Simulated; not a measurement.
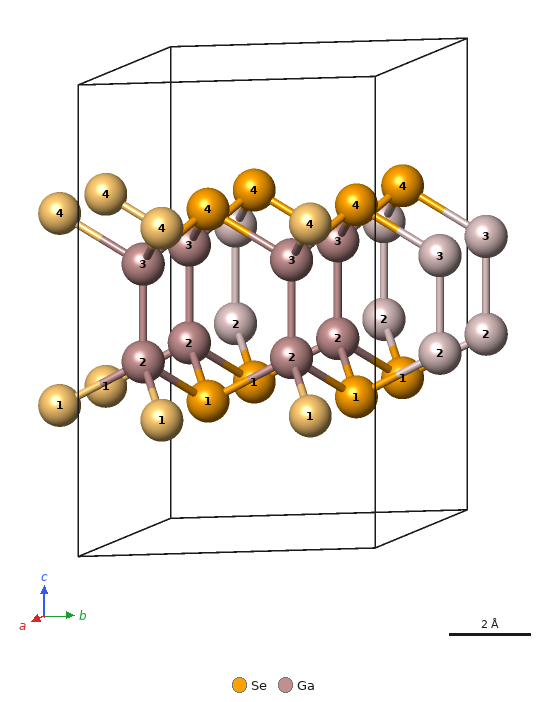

*The structure as given in the input (ball-and-stick view of the 2 × 2 repeat of the cell, with the vacuum cut short, seen slightly off an axis; neighbours outside the cell are drawn fainter; atoms are numbered from 1 in the order of the input).*

**Band-structure calculation of GaSe**

System: GaSe (slab, 4 atoms in the cell).
Method: DFT PBE+D3(BJ), scalar-relativistic, plane waves, PAW, no spin polarisation.

The structure derives from a Materials Project entry. It belongs to a series of runs on one base structure; here: field of -0.20 V/A along the normal, atoms held. Figures and captions count atoms from 1; the log counts them from 0 in places.

**The input**
```yaml
crystal:
  lattice:
    - [3.7701327004, 0.0, 0.0]
    - [-1.8850663502, 3.2650306941, 0.0]
    - [0.0, 0.0, 35.5909627654]
  atoms:
    - { symbol: Se, position: [0.3333333333, 0.6666666667, 0.4324588079] }
    - { symbol: Ga, position: [0.6666666667, 0.3333333333, 0.4656594964] }
    - { symbol: Ga, position: [0.6666666667, 0.3333333333, 0.5343699537] }
    - { symbol: Se, position: [0.3333333333, 0.6666666667, 0.5675699562] }
  periodic: [true, true, false]
basis:
  ecutwfc: 420
kpoints:
  mp_grid: { grid: [12, 12, 1] }
  band_path:
    path:
      - [0, 0, 0]
      - [0.5, 0, 0]
      - [0.3333333333333, 0.3333333333333, 0]
      - [0, 0, 0]
    npoints: 8
hamiltonian:
  xc: pbe
  dispersion: d3bj
scf:
  occupations: { method: gaussian, width: 0.02 }
output:
  forces: true
  stress: true
  eigenvalues: true
  write_density: true
  write_potential: true
  elf: true
  volumetric_format: npy
efield:
  axis: 3
  amplitude: -0.2
```

Machine: 2 threads of Intel Xeon @ 2.50GHz (Skylake/Cascade Lake), 189 GiB of memory available, shared host.

Launched with:
```bash
dft run input.yaml --threads 2 --pin off --max-ram 5120MiB --backend cpu --events-out ev --progress --plain --runs-dir out
```

**The program's output**
```
Engine: dft, x86_64-unknown-linux-gnu
Pseudopotentials: kind: paw
Pseudopotential: Se, paw, valence charge 16, recommended cutoff 420 eV (normal), Se.paw
Pseudopotential: Ga, paw, valence charge 13, recommended cutoff 420 eV (normal), Ga.paw
Functional definition: PBE
  parameter kappa = 0.804
  parameter beta = 0.06672455060314922
  exchange = pbe_x(kappa = kappa, mu = beta*pi^2/3)
  correlation = pbe_c(beta = beta)
Crystal: 4 atoms, lattice volume = 438.110 Å³
Basis set: ecut = 420 eV, 8603 PW (Γ), exchange–correlation on 54×54×480 points (8 copies of the dense FFT grid, shifted against one another)
Bands: 35, of which v1, the nominal top of the filled ones, is band 29 counted from 1 (28 counted from 0)
Symmetry: 6 space group operations
k-points: 19 of 144 (time reversal used)
Non-local potential: Se, projectors of the file, l = 0: 2, l = 1: 2, l = 2: 3, l = 3: 1
Non-local potential: Ga, projectors of the file, l = 0: 2, l = 1: 2, l = 2: 3, l = 3: 1
PAW form: soft (Blöchl's): semilocal exchange-correlation on the pseudo side does not see the compensation charge
PAW one-centre angular grid: Se, 590 points (default); XC on 64 Gauss nodes
PAW one-centre angular grid: Ga, 590 points (default); XC on 64 Gauss nodes
Initial density: superposition of atomic densities (neutral atoms: chi_scale 0, normalization atom, screened)
Initial wavefunctions: pseudopotential atomic-orbital guess
Functional: x = pbe(κ = 0.804, μ = 0.2195149727645171), c = pbe(β = 0.06672455060314922)
iter 1 solved again at ethr=1.91e-3 eV; its pass at ethr=3.10e-3 eV (dr2=1.11e0 eV) is discarded
SCF iter   1: F=—  HF=-18507.701977 eV  |F-HF|=—  |Δ(HF+E_count)|=         —  Δρ=1.55e-2  dr2=1.12e0  ethr=1.91e-3  p=-0.096 e·Å  V_vac-E_F(+/−)=4.33/6.76 eV  ⟨swp⟩=1.1  Hψ=4651  notcnv=0
efield: sawtooth ramp at fractional position 0.7781 (placed from the atoms, in the widest stretch of the axis that holds none; the zero of the levels goes with the place), width 0.4438; the density the first Hamiltonian is built on has a dipole p = -0.096 e·Å; `efield.dipole_correction` is off, so that where the cell repeats along the axis the dipole's images put a field D = -3.98e-2 V/Å through it; the planar-averaged density in the ramp window peaks in size at 1.3e-5 e/Å³
preconditioner: auto → Resta (q_TF=auto, 1.948 Å⁻¹)  ε∞=1.6  [insulator: Δε(μ)=2.127 eV  Ē_g=14.185 eV  σ=0.020 eV  W_gap=1.00  n_scr=40 (ndim 8)  ℏωp=10.9 eV  f_vac=0.757  D(μ)=0.00/eV (n_scr^D=0)  ε∞_Penn≈1.6  vacuum switching on, ρ_ref=1.5e-2 e/Å³]
SCF iter   2: F=—  HF=-18507.481551 eV  |F-HF|=—  |Δ(HF+E_count)|=   2.20e-1  Δρ=7.88e-3  dr2=2.51e-1  ethr=1.91e-3  p=-0.085 e·Å  V_vac-E_F(+/−)=3.90/6.50 eV  ⟨swp⟩=4.3  Hψ=1308  notcnv=0
SCF iter   3: F=—  HF=-18507.471390 eV  |F-HF|=—  |Δ(HF+E_count)|=   1.02e-2  Δρ=3.79e-3  dr2=1.50e-1  ethr=4.33e-4  p=-0.109 e·Å  V_vac-E_F(+/−)=3.60/5.84 eV  ⟨swp⟩=3.3  Hψ=1401  notcnv=0  defer=19
SCF iter   4: F=—  HF=-18507.456615 eV  |F-HF|=—  |Δ(HF+E_count)|=   1.48e-2  Δρ=1.34e-3  dr2=5.74e-2  ethr=2.59e-4  p=-0.069 e·Å  V_vac-E_F(+/−)=3.39/6.23 eV  ⟨swp⟩=3.9  Hψ=1115  notcnv=0  defer=19
SCF iter   5: F=—  HF=-18507.453000 eV  |F-HF|=—  |Δ(HF+E_count)|=   3.62e-3  Δρ=8.03e-4  dr2=1.86e-2  ethr=9.90e-5  p=-0.106 e·Å  V_vac-E_F(+/−)=3.63/5.93 eV  ⟨swp⟩=3.9  Hψ=1060  notcnv=0  defer=19
SCF iter   6: F=—  HF=-18507.451399 eV  |F-HF|=—  |Δ(HF+E_count)|=   1.60e-3  Δρ=3.68e-4  dr2=1.72e-3  ethr=3.21e-5  p=-0.096 e·Å  V_vac-E_F(+/−)=3.54/5.97 eV  ⟨swp⟩=2.4  Hψ=932  notcnv=0  defer=19
SCF iter   7: F=—  HF=-18507.451386 eV  |F-HF|=—  |Δ(HF+E_count)|=   1.32e-5  Δρ=1.08e-4  dr2=5.19e-5  ethr=2.96e-6  p=-0.093 e·Å  V_vac-E_F(+/−)=3.51/5.99 eV  ⟨swp⟩=2.1  Hψ=926  notcnv=0  defer=19
SCF iter   8: F=—  HF=-18507.451444 eV  |F-HF|=—  |Δ(HF+E_count)|=   5.78e-5  Δρ=3.65e-5  dr2=4.50e-6  ethr=8.96e-8  p=-0.092 e·Å  V_vac-E_F(+/−)=3.51/6.00 eV  ⟨swp⟩=2.9  Hψ=1266  notcnv=0  defer=19
SCF iter   9: F=—  HF=-18507.451448 eV  |F-HF|=—  |Δ(HF+E_count)|=   4.07e-6  Δρ=1.90e-5  dr2=2.10e-6  ethr=7.76e-9  p=-0.092 e·Å  V_vac-E_F(+/−)=3.51/6.00 eV  ⟨swp⟩=2.8  Hψ=1434  notcnv=0  defer=19
SCF iter  10: F=—  HF=-18507.451447 eV  |F-HF|=—  |Δ(HF+E_count)|=   6.87e-7  Δρ=4.32e-6  dr2=9.70e-8  ethr=1.72e-10  p=-0.092 e·Å  V_vac-E_F(+/−)=3.51/6.00 eV  ⟨swp⟩=21.4  Hψ=7021  notcnv=0
SCF iter  11: F=-18507.451447 eV  HF=-18507.451447 eV  |F-HF|=1.40e-8  |Δ(HF+E_count)|=   1.99e-8  Δρ=2.61e-6  dr2=2.57e-8  ethr=1.67e-10  p=-0.092 e·Å  V_vac-E_F(+/−)=3.51/6.00 eV  ⟨swp⟩=11.7  Hψ=5632  notcnv=0
SCF 1 converged in 11 iterations: F = -18507.451447 eV  dr2 = 2.57e-8
  greatest PAW one-centre occupation: 1.000 electrons in one spin orbital (limit 2), on the Se atom at site 0 (counted from 0), in its partial waves of l = 2
```

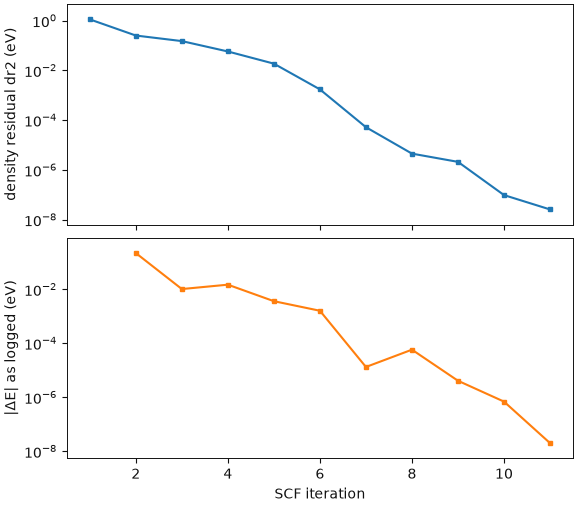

*Convergence of the self-consistent field: density residual dr2 and size of the energy change against the SCF iteration.*

The residual falls at every step.

```
NSCF: frozen V_eff on 25 k-points
efield: sawtooth ramp at fractional position 0.7781 (kept from the solve that this one continues, or follows in the run), width 0.4438; the density the first Hamiltonian is built on has a dipole p = -0.092 e·Å; `efield.dipole_correction` is off, so that where the cell repeats along the axis the dipole's images put a field D = -3.81e-2 V/Å through it; the planar-averaged density in the ramp window peaks in size at 1.2e-5 e/Å³
SCF converged after 11 iterations
Free energy (F): -18507.451447 eV
Harris-Foulkes:  -18507.451447 eV  (|F-HF|=1.40e-8)
Internal energy: -18507.451447 eV  (E = F + TS)
E sigma→0 (E₀):  -18507.451447 eV
Fermi energy:    -4.808884 eV
Dipole field:    D = -0.038117 V/Å  (p = -0.092287 e·Å, saw-weighted)
Work function:   not extracted (applied field tilts the vacuum); planar V_es + V_field profile in the machine report
Levels:          The Fermi level and band energies are counted from a zero that moves with the ramp; work functions are not
--- Per-component energies (eV) ---
  E_band       = -1647.281902
  E_kinetic    = 467.303411
  E_local      = -171874.622519  (includes V_loc(G=0)·N_el)
  E_nonlocal   = -342.245943
  E_hartree    = 85398.839198
  E_xc         = -346.007219
  E_vxc        = -311.405507  (∫ρ·V_xc dr)
  E_paw        = -7799.911549  (= ΣΔE_a)
  E_vpaw       = -383.957813  (= ΣTr[D̂ρ^β])
  E_aug_tail   = -0.001385  (compensation charges beyond the density's cutoff)
  E_efield     = -0.018457  (sawtooth field / dipole correction)
  E_vefield    = -0.018521  (∫n·V_field dr)
  E_ewald      = 75990.096456
  E_disp       = -0.883440  (pairwise vdW)
  E_smearing   = -0.000000  (= −TS)
  E_closure    = -0.000000  (closes the sum)
  Σ components = -18507.451447   (vs F -18507.451447, Δ=0.00e0)
--- Forces (eV/Å), atoms counted from 1 ---
  atom   1  Se    -0.00000000     0.00000000     0.02920006
  atom   2  Ga     0.00000000    -0.00000000    -0.03176411
  atom   3  Ga     0.00000000    -0.00000000    -0.02915774
  atom   4  Se    -0.00000000     0.00000000     0.03168312
  max |Σ_I F_I| component: 3.87e-5 eV/Å
--- 2D stress c σ (N/m, compression-positive) ---
        0.012235      -0.000000       0.000000
        0.000000       0.012235       0.000000
        0.000000       0.000000       0.000000
  P = ½ c Tr σ = 0.0122 N/m
--- Band table (eV; the first three rows and the last of 19) ---
  k-point 0: bands = ["-52.7476", "-52.7476", "-52.7064", "-52.7064", "-52.6916", "-52.6910", "-52.6910", "-52.6503", "-52.6503", "-52.6357", "-20.1658", "-20.0478", "-20.0478", "-19.9955", "-19.9955", "-19.9691", "-19.9691", "-19.8281", "-19.8281", "-19.8229", "-19.1033", "-18.8782", "-11.8908", "-9.1855", "-6.3623", "-6.3623", "-6.2195", "-6.2195", "-5.9367", "-3.7850", "-2.8031", "-1.0283", "-1.0209", "-1.0209", "-0.2916"]
  k-point 1: bands = ["-52.7476", "-52.7475", "-52.7064", "-52.7064", "-52.6915", "-52.6910", "-52.6910", "-52.6503", "-52.6503", "-52.6357", "-20.1662", "-20.0665", "-20.0466", "-20.0061", "-19.9939", "-19.9802", "-19.9664", "-19.8504", "-19.8285", "-19.7926", "-19.0229", "-18.8054", "-11.8538", "-9.1924", "-6.9333", "-6.7609", "-6.4805", "-6.3247", "-5.8555", "-3.3081", "-2.3646", "-1.3616", "-0.9131", "-0.8910", "-0.2192"]
  k-point 2: bands = ["-52.7476", "-52.7474", "-52.7064", "-52.7064", "-52.6915", "-52.6910", "-52.6909", "-52.6503", "-52.6503", "-52.6356", "-20.1712", "-20.1040", "-20.0461", "-20.0441", "-19.9892", "-19.9889", "-19.9589", "-19.8633", "-19.8299", "-19.7637", "-18.8028", "-18.6025", "-11.7737", "-9.3320", "-7.9112", "-7.5884", "-6.7721", "-6.5867", "-5.8485", "-2.7247", "-2.4342", "-1.0741", "-0.6783", "-0.6220", "-0.2835"]
  k-point 18: bands = ["-52.7472", "-52.7471", "-52.7065", "-52.7065", "-52.6911", "-52.6906", "-52.6906", "-52.6504", "-52.6504", "-52.6353", "-20.2508", "-20.1664", "-20.1293", "-20.0551", "-19.9884", "-19.9756", "-19.9354", "-19.8595", "-19.8523", "-19.7095", "-17.5127", "-17.4087", "-12.3429", "-11.3220", "-9.6232", "-9.2244", "-7.9115", "-7.3637", "-7.2061", "-3.2308", "-2.4663", "-1.1363", "-0.2991", "0.9743", "2.2758"]
```

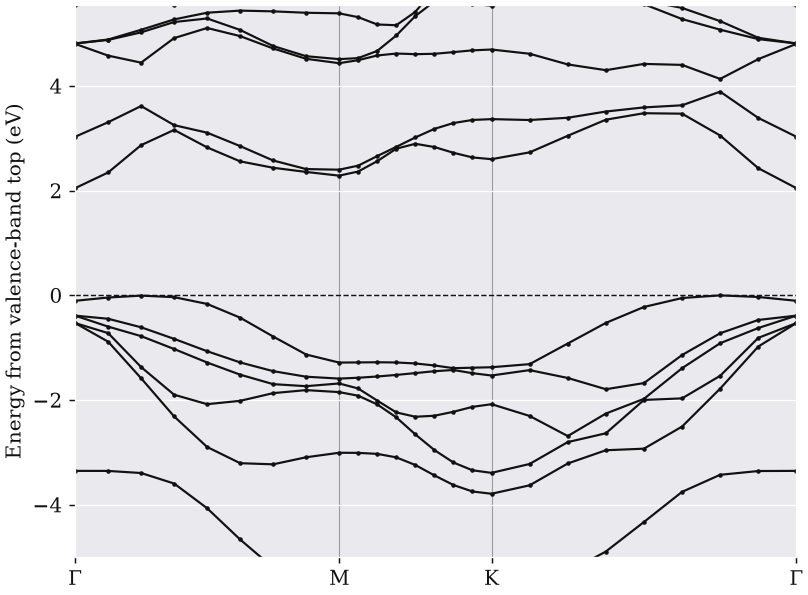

*Band structure along Γ–M–K–Γ, with energies from the valence-band top.*

There is a gap of 2.05 eV on this path, indirect, from between K and Γ to Γ.

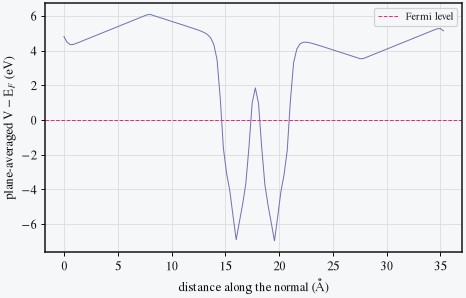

*Plane average of the electrostatic potential energy of an electron across the cell, from the Fermi level.*

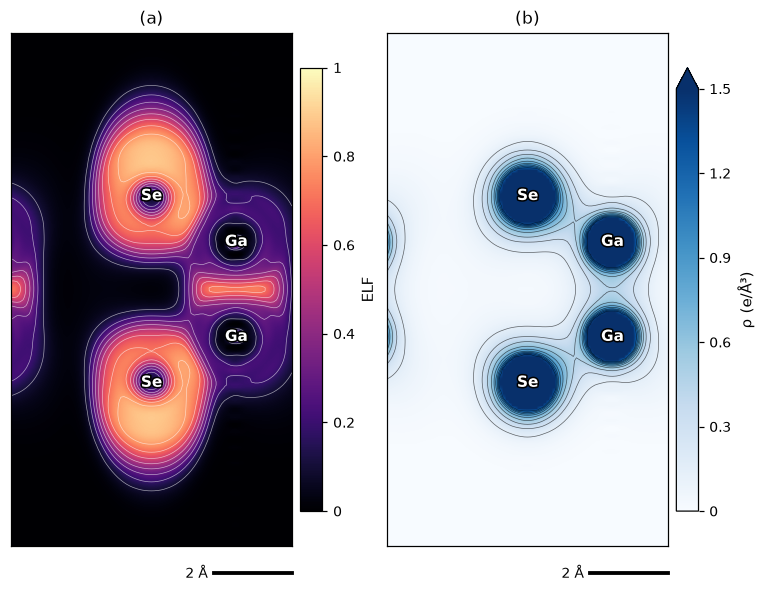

*(a) ELF; (b) valence electron density on the (110) plane of the calculation cell, a cut from vacuum to vacuum.*

Atoms in the plane: Se and Ga. Ga–Ga (2.45 Å): ρ is about 0.45 e/Å³ halfway; the ELF peaks at about 0.70 between the atoms. Ga–Se (2.48 Å): ρ is about 0.49 e/Å³ halfway; the ELF is about 0.70 at the midpoint. The density dies away to nearly zero in the vacuum. In a PAW calculation such maps are meaningful between the atoms, not at the nuclei.

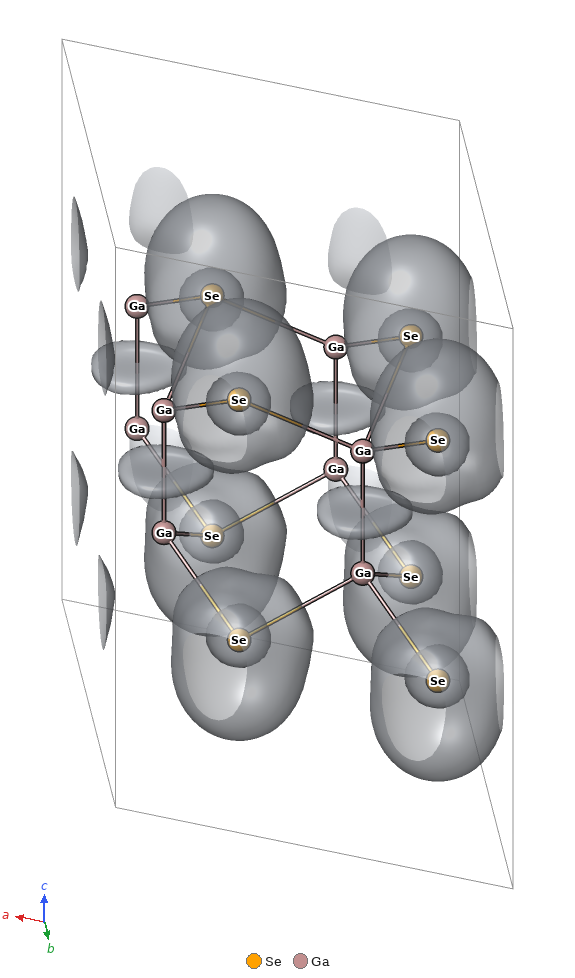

*Isosurface of the electron localisation function at 0.65 (grey), seen at an oblique angle. Only the valence region is drawn (cores and ρ < 0.01 e/Å³ removed). Sticks mark near contacts.*

Counts are for one cell; the picture repeats the cell along the surface. Along the contacts the grid gives the following. Ga–Ga (2.45 Å): the ELF peaks at about 0.70 between the atoms. Ga–Se (2.48 Å): the ELF is about 0.70 at the midpoint.

**Key numbers**

```tsv
quantity	value
outcome	converged
electrons treated	58
free energy	−18507.4514 eV
Fermi energy	−4.809 eV
gap on the k-point mesh	2.05 eV
gap on the band path	2.05 eV
largest force (length of the vector)	0.032 eV/Å
wall time	49 s (CPU time 96 s)
peak memory	0.76 GiB
```
